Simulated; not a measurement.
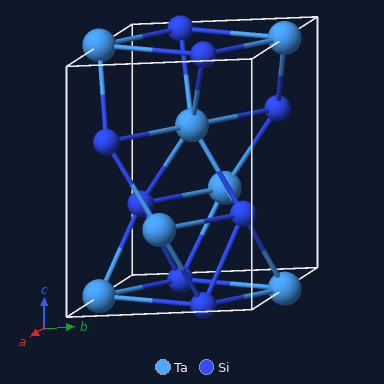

System: TaSi₂, space group P6_422 (No. 181). The picture shows the conventional cell.

Starting cell:
```
Ta Si
1.0
     4.78390    0.00000    0.00000
    -2.39195    4.14298    0.00000
     0.00000    0.00000    6.57000
Ta Si
3 6
Direct
  0.00000 0.50000 0.33333
  0.50000 0.50000 0.66667
  0.50000 0.00000 0.00000
  0.31794 0.15897 0.33333
  0.15897 0.84103 0.66667
  0.84103 0.68206 0.00000
  0.68206 0.84103 0.33333
  0.84103 0.15897 0.66667
  0.15897 0.31794 0.00000
```

How it was computed, with an electronic-structure code: plane-wave DFT, no spin polarisation; energies at scaled volumes of the given cell, shape and fractions fixed, counted from the fit's minimum, third-order Birch-Murnaghan fit. Level: PBEsol.

k mesh 7×7×4; occupations Fermi–Dirac; smearing width 0.05 eV; potentials built-in PAW; wave cutoff 420 eV; density cutoff 1680 eV.

Describe the result: the energy and pressure against volume. The volume takes the values 13.60, 13.89, 14.18, 14.47, 14.76, 15.05, 15.34 Å³/atom.

A third-order Birch–Murnaghan fit gives V0 = 14.30 Å³/atom, B0 = 198 GPa and B′ = 4.3. The energy is 23.20 meV/atom at volume 13.60 Å³/atom and 40.95 meV/atom at 15.34 Å³/atom; the lowest computed point is at volume 14.18 Å³/atom (0.66 meV/atom). The pressure falls from 11.08 GPa at volume 13.60 Å³/atom to −11.92 GPa at 15.34 Å³/atom, and changes sign near 14.31 Å³/atom.

```tsv
volume (Å³/atom)	energy (meV/atom)	pressure (GPa)
13.60	23.20	11.08
13.89	7.71	6.16
14.18	0.66	1.73
14.47	1.18	-2.24
14.76	8.52	-5.82
15.05	21.98	-9.03
15.34	40.95	-11.92
```

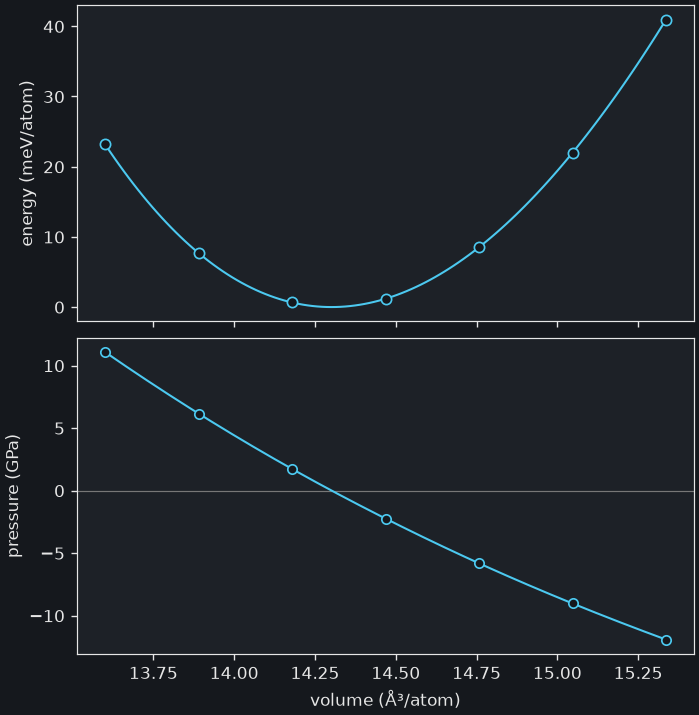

Caveats: shape and atomic fractions are frozen while scaling, which makes layered, chain and framework solids too stiff.

The PBEsol equation of state behind this (9 atoms in its input) took 7.9 s of wall time on 4 threads of AMD EPYC 9R45 (Zen 5). The host was shared, so the time is rough. The program was a development build.
